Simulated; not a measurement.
## Geometry relaxation of Ta (part 1 of 2)

The run: geometry relaxation of Ta (slab, 8 atoms in the cell). Method and program: DFT PBE+D3(BJ), scalar-relativistic, plane waves, PAW, no spin polarisation.

The structure derives from an entry of the Crystallography Open Database. The input holds or restrains some coordinates. It belongs to a series of runs on one base structure; here: clean slab, lower half held. Figures and captions count atoms from 1; the log counts them from 0 in places.

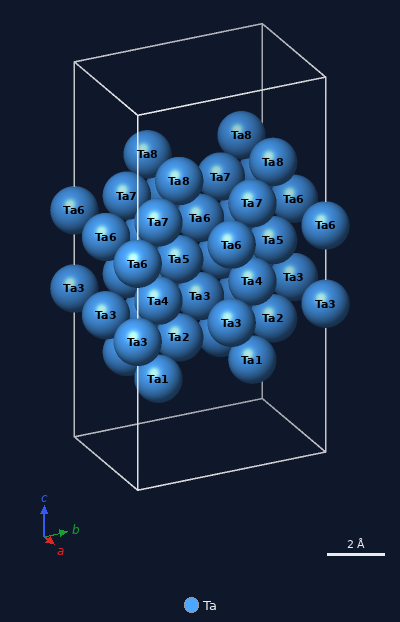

**Figure 1.** The input geometry (spheres-only view of the 2 × 2 repeat of the cell, with the vacuum cut short, seen slightly off an axis; atoms are numbered from 1 in the order of the input). An atom can appear more than once, as a periodic image.

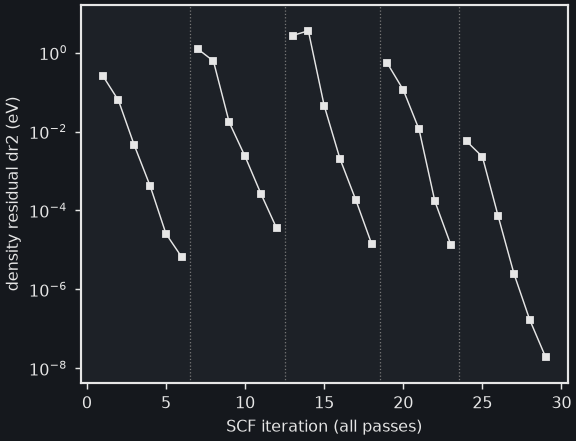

**Figure 2.** Convergence of the self-consistent field: density residual dr2 against the SCF iteration. The dotted lines part the SCF passes of the relaxation: geometry steps, rejected trials and re-solves on a re-selected basis. The 5 passes take 5 to 6 iterations each, 29 in all.

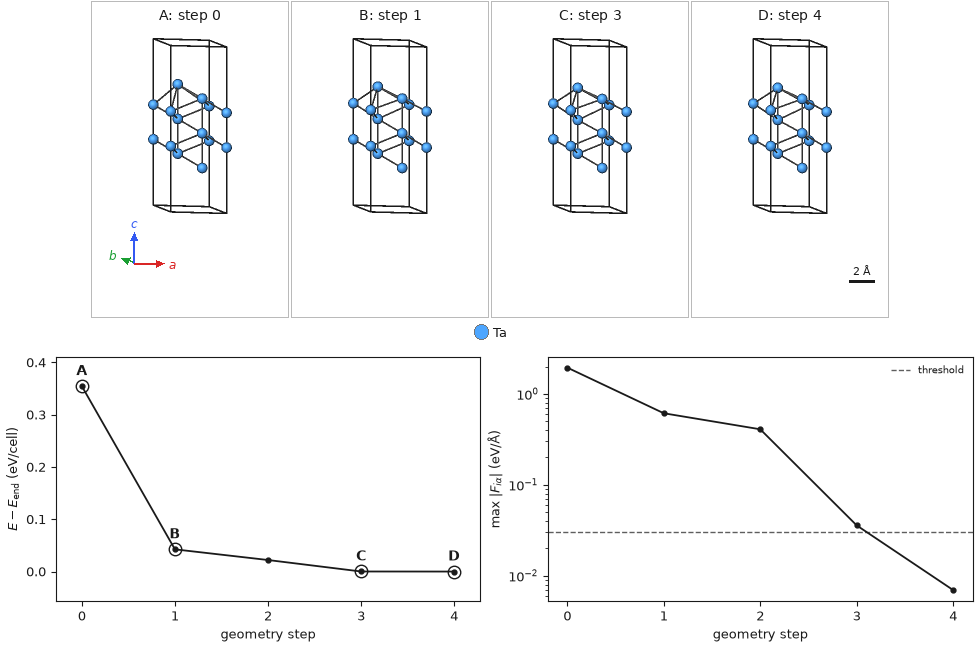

**Figure 3.** Frames of the restrained relaxation (ball-and-stick view of the cell of the calculation, with the vacuum cut short, seen slightly off an axis) above the curves, on which the letters mark them (the first geometry is step 0 here and step 1 in the log).

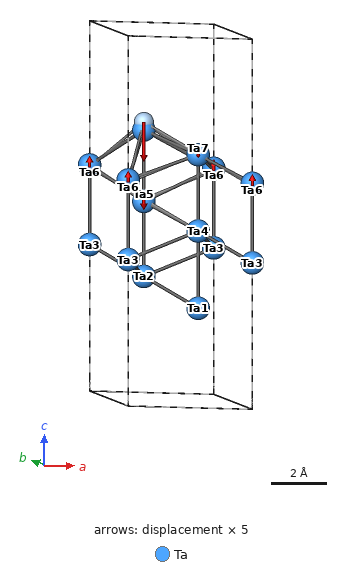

**Figure 4.** Start (faint) and end (solid) with the displacements as red arrows, magnified 5 times (ball-and-stick view of the cell of the calculation, with the vacuum cut short, seen slightly off an axis). Over 4 geometry steps the energy falls by 0.355 eV per cell of the calculation. Largest force component left free by the constraints: 2 eV/Å at the start, 0.0069 eV/Å at the end. Ta8 moves most: 0.30 Å. The lattice vectors keep their values. Among the contacts that change: Ta5–Ta8 2.845 → 2.632 Å, Ta6–Ta8 3.285 → 3.080 Å, Ta3–Ta6 2.845 → 2.932 Å, Ta2–Ta5 2.845 → 2.762 Å. (Atoms are counted from 1 in the order of the input.)

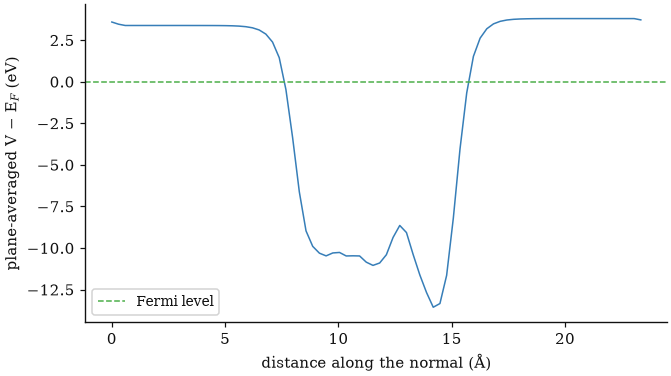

**Figure 5.** Plane average of the electrostatic potential energy of an electron across the cell, from the Fermi level. The vacuum level lies 3.79 eV above the Fermi level on the upper side and 3.38 eV on the lower.

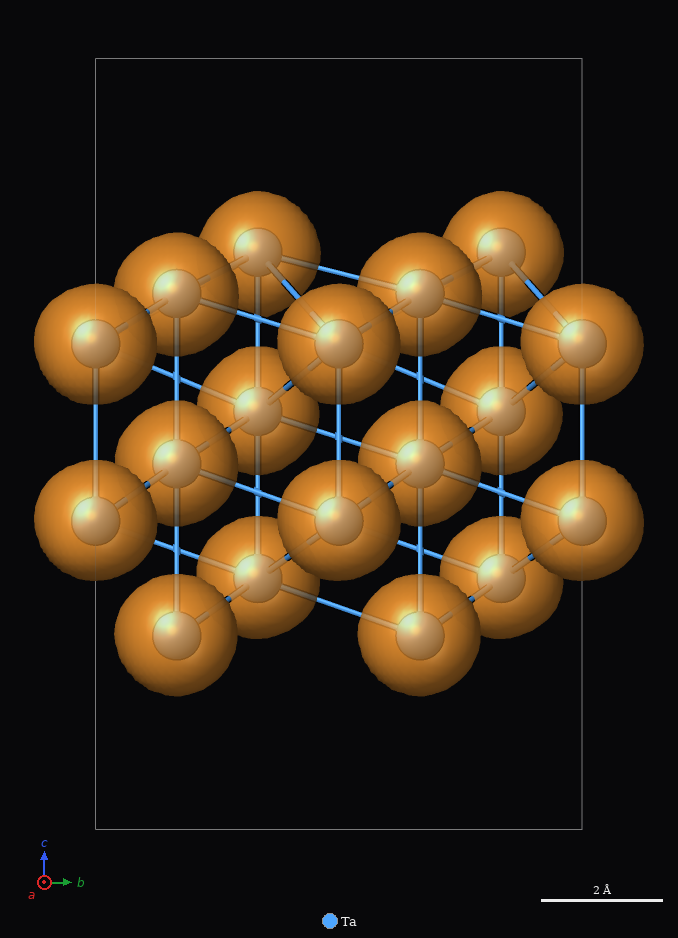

**Figure 6.** Isosurface of the valence electron density at 0.6 e/Å³ (orange), seen along the a axis. Sticks mark near contacts. At this value the density breaks into separate islands; it holds about 70 % of the electrons treated as valence (semicore included). It is pinched off along the Ta–Ta (2.63 Å), Ta–Ta (2.76 Å), Ta–Ta (2.81 Å) and Ta–Ta (2.91 Å) contacts. On the grid the lowest density along these lines, outside the cores, is 0.48 e/Å³ (Ta–Ta, 2.63 Å), 0.37 e/Å³ (Ta–Ta, 2.76 Å), 0.34 e/Å³ (Ta–Ta, 2.81 Å) and 0.29 e/Å³ (Ta–Ta, 2.91 Å). The fields are those of the smooth PAW valence density.

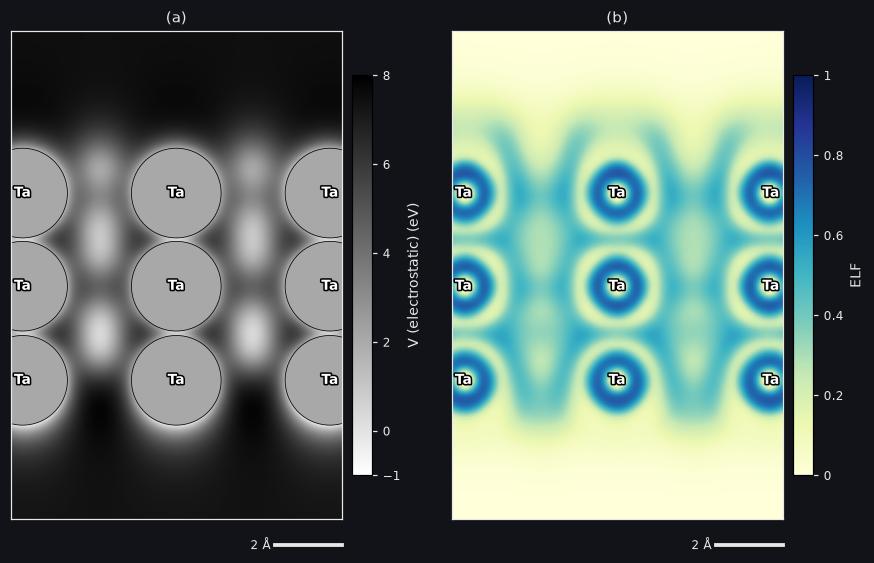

**Figure 7.** (a) electrostatic potential (local pseudopotential plus Hartree) felt by an electron; (b) electron localisation function on the (010) plane of the calculation cell, a cut from vacuum to vacuum. Grey discs, where drawn, cover atomic cores. Ta–Ta (2.81 Å): the ELF is about 0.35 at the midpoint (metallic bonding. The strong features right at Ta lie inside the PAW spheres (semicore, d or f shells) and say nothing about bonding.

These pictures come from the run below.

**The input**
```yaml
crystal:
  lattice:
    - [4.6456161668, 0.0, 0.0]
    - [-2.3228080834, 4.0232216167, 0.0]
    - [0.0, 0.0, 23.6379770038]
  atoms:
    - { symbol: Ta, position: [0.6666666667, 0.3333333333, 0.3595908397] }
    - { symbol: Ta, position: [0.3333333333, 0.6666666667, 0.3997077427] }
    - { symbol: Ta, position: [0.0, 0.0, 0.4398246456] }
    - { symbol: Ta, position: [0.6666666667, 0.3333333333, 0.4799415485] }
    - { symbol: Ta, position: [0.3333333333, 0.6666666667, 0.5200584515] }
    - { symbol: Ta, position: [0.0, 0.0, 0.5601753544] }
    - { symbol: Ta, position: [0.6666666667, 0.3333333333, 0.6002922573] }
    - { symbol: Ta, position: [0.3333333333, 0.6666666667, 0.6404091603] }
basis:
  ecutwfc: 420
kpoints:
  mp_grid: { grid: [6, 6, 1] }
hamiltonian:
  xc: pbe
  dispersion: d3bj
scf:
  occupations: { method: gaussian, width: 0.1 }
output:
  forces: true
  eigenvalues: true
  write_density: true
  write_potential: true
  elf: true
  volumetric_format: npy
relax:
  adjacent_minimum: "off"
  f_tol: 0.03
  max_steps: 70
  constraints: [{ sites: [0, 1, 2, 3] }]
efield:
  axis: 3
  dipole_correction: true
  ramp_width: 0.04
```

Run as:
```bash
dft run input.yaml --threads 4 --pin off --max-ram 10240MiB --backend cpu --events-out ev --progress --plain --runs-dir out
```

**Output**
```
Engine: dft, x86_64-unknown-linux-gnu
Pseudopotentials: kind: paw
Pseudopotential: Ta, paw, valence charge 13, recommended cutoff 420 eV (normal), Ta.paw
Functional definition: PBE
  parameter kappa = 0.804
  parameter beta = 0.06672455060314922
  exchange = pbe_x(kappa = kappa, mu = beta*pi^2/3)
  correlation = pbe_c(beta = beta)
Crystal: 8 atoms, lattice volume = 441.802 Å³
Basis set: ecut = 420 eV, 8677 PW (Γ), exchange–correlation on 64×64×320 points (8 copies of the dense FFT grid, shifted against one another)
Bands: 63, of which v1, the nominal top of the filled ones, is band 52 counted from 1 (51 counted from 0)
Symmetry: 6 space group operations
k-points: 7 of 36 (time reversal used)
Non-local potential: Ta, projectors of the file, l = 0: 3, l = 1: 2, l = 2: 2, l = 3: 1
PAW form: soft (Blöchl's): semilocal exchange-correlation on the pseudo side does not see the compensation charge
PAW one-centre angular grid: Ta, 590 points (default); XC on 64 Gauss nodes
Initial density: superposition of atomic densities (neutral atoms: chi_scale 0, normalization atom), corrected by the library's trained network
Initial wavefunctions: pseudopotential atomic-orbital guess
Functional: x = pbe(κ = 0.804, μ = 0.2195149727645171), c = pbe(β = 0.06672455060314922)
SCF iter   1: F=—  HF=-79454.402239 eV  |F-HF|=—  |Δ(HF+E_count)|=         —  Δρ=5.02e-3  dr2=2.63e-1  ethr=1.77e-3  p=0.000 e·Å  D=9.05e-14 V/Å  ΔV_dip=-0.00 eV  dr2_dipole=1.78e-5  V_vac-E_F(+/−)=3.90/3.89 eV  ⟨swp⟩=11.4  Hψ=2198  notcnv=0
efield: sawtooth ramp at fractional position 0.9800 (placed from the atoms, in the widest stretch of the axis that holds none; the zero of the levels goes with the place), width 0.0400; the density the first Hamiltonian is built on has a dipole p = 0.000 e·Å; the dipole correction subtracts the counter field D = 9.05e-14 V/Å, which shifts the + side's vacuum level by -0.00 eV against the − side's; the planar-averaged density in the ramp window peaks in size at 1.7e-5 e/Å³
preconditioner: auto → LDOS  [metal: Δε(μ)=0.091 eV  Ē_g=3.361 eV  σ=0.100 eV  W_gap=0.48  n_scr=82 (ndim 8)  ℏωp=11.2 eV  f_vac=0.569  D(μ)=8.49/eV (n_scr^D=56)  β→1.0]
SCF iter   2: F=—  HF=-79454.364160 eV  |F-HF|=—  |Δ(HF+E_count)|=   3.81e-2  Δρ=2.37e-3  dr2=6.14e-2  ethr=2.53e-4  p=0.000 e·Å  D=2.38e-5 V/Å  ΔV_dip=-0.00 eV  dr2_dipole=4.66e-5  V_vac-E_F(+/−)=3.52/3.52 eV  ⟨swp⟩=2.9  Hψ=771  notcnv=0  defer=12
SCF iter   3: F=—  HF=-79454.360678 eV  |F-HF|=—  |Δ(HF+E_count)|=   3.48e-3  Δρ=6.10e-4  dr2=4.47e-3  ethr=5.90e-5  p=-0.000 e·Å  D=-1.65e-5 V/Å  ΔV_dip=0.00 eV  dr2_dipole=1.21e-7  V_vac-E_F(+/−)=3.53/3.53 eV  ⟨swp⟩=2.0  Hψ=572  notcnv=0  defer=12
SCF iter   4: F=—  HF=-79454.361041 eV  |F-HF|=—  |Δ(HF+E_count)|=   3.64e-4  Δρ=1.78e-4  dr2=4.19e-4  ethr=4.30e-6  p=-0.000 e·Å  D=-3.95e-6 V/Å  ΔV_dip=0.00 eV  dr2_dipole=1.13e-7  V_vac-E_F(+/−)=3.48/3.48 eV  ⟨swp⟩=2.0  Hψ=571  notcnv=0  defer=6
SCF iter   5: F=—  HF=-79454.361049 eV  |F-HF|=—  |Δ(HF+E_count)|=   7.32e-6  Δρ=4.90e-5  dr2=2.57e-5  ethr=4.03e-7  p=-0.000 e·Å  D=-3.39e-6 V/Å  ΔV_dip=0.00 eV  dr2_dipole=2.24e-10  V_vac-E_F(+/−)=3.46/3.46 eV  ⟨swp⟩=2.1  Hψ=577  notcnv=0  defer=6
SCF iter   6: F=-79454.361050 eV  HF=-79454.361054 eV  |F-HF|=4.25e-6  |Δ(HF+E_count)|=   5.60e-6  Δρ=2.07e-5  dr2=6.56e-6  ethr=2.16e-8  p=0.000 e·Å  D=1.60e-7 V/Å  ΔV_dip=-0.00 eV  dr2_dipole=1.63e-10  V_vac-E_F(+/−)=3.45/3.45 eV  ⟨swp⟩=26.0  Hψ=5134  notcnv=0
SCF 1 converged in 6 iterations: F = -79454.361050 eV  dr2 = 6.56e-6
  greatest PAW one-centre occupation: 1.000 electrons in one spin orbital (limit 2), on the Ta atom at site 6 (counted from 0), in its partial waves of l = 0
relax step   1: F+E_penalty+E_count = -79454.36105012 eV  Δ(F+E_penalty+E_count) = +0.000e0 eV  max|allowed force component| = 1.950e0 eV/Å  Δτ_max = 0.0000 Å  (6 SCF iters, dr2 threshold 2.25e-5 eV, accepted)
Initial density: handed on by an earlier stage of this run
Initial wavefunctions: those handed on with the density
iter 1 solved again at ethr=1.02e-3 eV; its pass at ethr=3.10e-3 eV (dr2=1.06e0 eV) is discarded
SCF iter   1: F=—  HF=-79454.741085 eV  |F-HF|=—  |Δ(HF+E_count)|=         —  Δρ=7.45e-3  dr2=1.25e0  ethr=1.02e-3  p=-0.000 e·Å  D=-3.75e-7 V/Å  ΔV_dip=0.00 eV  dr2_dipole=2.84e-1  V_vac-E_F(+/−)=3.47/3.47 eV  ⟨swp⟩=1.3  Hψ=1506  notcnv=0  defer=13
efield: sawtooth ramp at fractional position 0.9800 (handed on by an earlier solve), width 0.0400; the density the first Hamiltonian is built on has a dipole p = -0.000 e·Å; the dipole correction subtracts the counter field D = -3.75e-7 V/Å, which shifts the + side's vacuum level by +0.00 eV against the − side's; the planar-averaged density in the ramp window peaks in size at 2.4e-6 e/Å³
preconditioner: auto → LDOS  [metal: Δε(μ)=0.057 eV  Ē_g=3.443 eV  σ=0.100 eV  W_gap=0.31  n_scr=82 (ndim 8)  ℏωp=11.2 eV  f_vac=0.580  D(μ)=10.13/eV (n_scr^D=68)  β→1.0]
SCF iter   2: F=—  HF=-79454.702549 eV  |F-HF|=—  |Δ(HF+E_count)|=   3.85e-2  Δρ=4.12e-3  dr2=6.14e-1  ethr=1.02e-3  p=-0.009 e·Å  D=-3.72e-3 V/Å  ΔV_dip=0.09 eV  dr2_dipole=9.72e-2  V_vac-E_F(+/−)=3.51/3.42 eV  ⟨swp⟩=3.1  Hψ=676  notcnv=0  defer=13
SCF iter   3: F=—  HF=-79454.674982 eV  |F-HF|=—  |Δ(HF+E_count)|=   2.76e-2  Δρ=1.08e-3  dr2=1.71e-2  ethr=5.90e-4  p=-0.018 e·Å  D=-7.42e-3 V/Å  ΔV_dip=0.18 eV  dr2_dipole=9.95e-4  V_vac-E_F(+/−)=3.60/3.42 eV  ⟨swp⟩=2.0  Hψ=605  notcnv=0  defer=13
SCF iter   4: F=—  HF=-79454.673243 eV  |F-HF|=—  |Δ(HF+E_count)|=   1.74e-3  Δρ=4.11e-4  dr2=2.35e-3  ethr=1.64e-5  p=-0.023 e·Å  D=-9.49e-3 V/Å  ΔV_dip=0.22 eV  dr2_dipole=2.56e-4  V_vac-E_F(+/−)=3.64/3.42 eV  ⟨swp⟩=3.0  Hψ=835  notcnv=0  defer=13
SCF iter   5: F=—  HF=-79454.673155 eV  |F-HF|=—  |Δ(HF+E_count)|=   8.76e-5  Δρ=1.22e-4  dr2=2.67e-4  ethr=2.26e-6  p=-0.027 e·Å  D=-1.12e-2 V/Å  ΔV_dip=0.26 eV  dr2_dipole=2.42e-7  V_vac-E_F(+/−)=3.68/3.41 eV  ⟨swp⟩=2.0  Hψ=588  notcnv=0  defer=13
SCF iter   6: F=-79454.673172 eV  HF=-79454.673193 eV  |F-HF|=2.06e-5  |Δ(HF+E_count)|=   3.76e-5  Δρ=5.50e-5  dr2=3.52e-5  ethr=9.62e-8  p=-0.030 e·Å  D=-1.23e-2 V/Å  ΔV_dip=0.29 eV  dr2_dipole=7.06e-7  V_vac-E_F(+/−)=3.70/3.41 eV  ⟨swp⟩=26.4  Hψ=5143  notcnv=0
SCF 2 converged in 6 iterations: F = -79454.673172 eV  dr2 = 3.52e-5
relax step   2: F+E_penalty+E_count = -79454.67317242 eV  Δ(F+E_penalty+E_count) = -3.121e-1 eV  max|allowed force component| = 6.136e-1 eV/Å  Δτ_max = 0.1997 Å  (6 SCF iters, dr2 threshold 1.00e-4 eV, accepted)
iter 1 solved again at ethr=2.86e-3 eV; its pass at ethr=3.10e-3 eV (dr2=2.97e0 eV) is discarded
SCF iter   1: F=—  HF=-79454.800433 eV  |F-HF|=—  |Δ(HF+E_count)|=         —  Δρ=9.07e-3  dr2=2.72e0  ethr=2.86e-3  p=-0.030 e·Å  D=-1.23e-2 V/Å  ΔV_dip=0.29 eV  dr2_dipole=4.58e-1  V_vac-E_F(+/−)=3.71/3.42 eV  ⟨swp⟩=1.1  Hψ=1500  notcnv=0  defer=13
efield: sawtooth ramp at fractional position 0.9800 (handed on by an earlier solve), width 0.0400; the density the first Hamiltonian is built on has a dipole p = -0.030 e·Å; the dipole correction subtracts the counter field D = -1.23e-2 V/Å, which shifts the + side's vacuum level by +0.29 eV against the − side's; the planar-averaged density in the ramp window peaks in size at 3.2e-6 e/Å³
preconditioner: auto → LDOS  [metal: Δε(μ)=0.054 eV  Ē_g=3.524 eV  σ=0.100 eV  W_gap=0.29  n_scr=82 (ndim 8)  ℏωp=11.2 eV  f_vac=0.586  D(μ)=7.45/eV (n_scr^D=42)  β→1.0]
SCF iter   2: F=—  HF=-79454.801933 eV  |F-HF|=—  |Δ(HF+E_count)|=   1.50e-3  Δρ=7.71e-3  dr2=3.59e0  ethr=2.61e-3  p=-0.013 e·Å  D=-5.35e-3 V/Å  ΔV_dip=0.13 eV  dr2_dipole=8.44e-1  V_vac-E_F(+/−)=3.48/3.36 eV  ⟨swp⟩=3.0  Hψ=624  notcnv=0  defer=13
SCF iter   3: F=—  HF=-79454.700561 eV  |F-HF|=—  |Δ(HF+E_count)|=   1.01e-1  Δρ=1.32e-3  dr2=4.57e-2  ethr=2.61e-3  p=-0.036 e·Å  D=-1.47e-2 V/Å  ΔV_dip=0.35 eV  dr2_dipole=3.05e-3  V_vac-E_F(+/−)=3.73/3.39 eV  ⟨swp⟩=1.4  Hψ=504  notcnv=0  defer=13
SCF iter   4: F=—  HF=-79454.693306 eV  |F-HF|=—  |Δ(HF+E_count)|=   7.25e-3  Δρ=3.43e-4  dr2=2.04e-3  ethr=4.39e-5  p=-0.046 e·Å  D=-1.88e-2 V/Å  ΔV_dip=0.44 eV  dr2_dipole=5.28e-4  V_vac-E_F(+/−)=3.82/3.37 eV  ⟨swp⟩=2.0  Hψ=618  notcnv=0  defer=13
SCF iter   5: F=—  HF=-79454.693565 eV  |F-HF|=—  |Δ(HF+E_count)|=   2.58e-4  Δρ=9.72e-5  dr2=1.85e-4  ethr=1.96e-6  p=-0.048 e·Å  D=-1.95e-2 V/Å  ΔV_dip=0.46 eV  dr2_dipole=8.74e-5  V_vac-E_F(+/−)=3.83/3.37 eV  ⟨swp⟩=2.1  Hψ=669  notcnv=0  defer=13
SCF iter   6: F=-79454.693572 eV  HF=-79454.693578 eV  |F-HF|=5.48e-6  |Δ(HF+E_count)|=   1.30e-5  Δρ=3.71e-5  dr2=1.43e-5  ethr=2.26e-8  p=-0.049 e·Å  D=-2.01e-2 V/Å  ΔV_dip=0.48 eV  dr2_dipole=4.07e-8  V_vac-E_F(+/−)=3.84/3.36 eV  ⟨swp⟩=25.7  Hψ=5162  notcnv=0
SCF 3 converged in 6 iterations: F = -79454.693572 eV  dr2 = 1.43e-5
relax step   3: F+E_penalty+E_count = -79454.69357205 eV  Δ(F+E_penalty+E_count) = -2.040e-2 eV  max|allowed force component| = 4.088e-1 eV/Å  Δτ_max = 0.1662 Å  (6 SCF iters, dr2 threshold 2.35e-5 eV, accepted)
iter 1 solved again at ethr=4.78e-4 eV; its pass at ethr=3.10e-3 eV (dr2=4.98e-1 eV) is discarded
```

A run of the PBE+D3(BJ) relaxation behind this (8 atoms in its input) took 21 s of wall time on 4 threads of Intel Xeon 6975P-C (Granite Rapids), with a peak memory of 0.97 GiB. The host was shared, and the program was a development build.
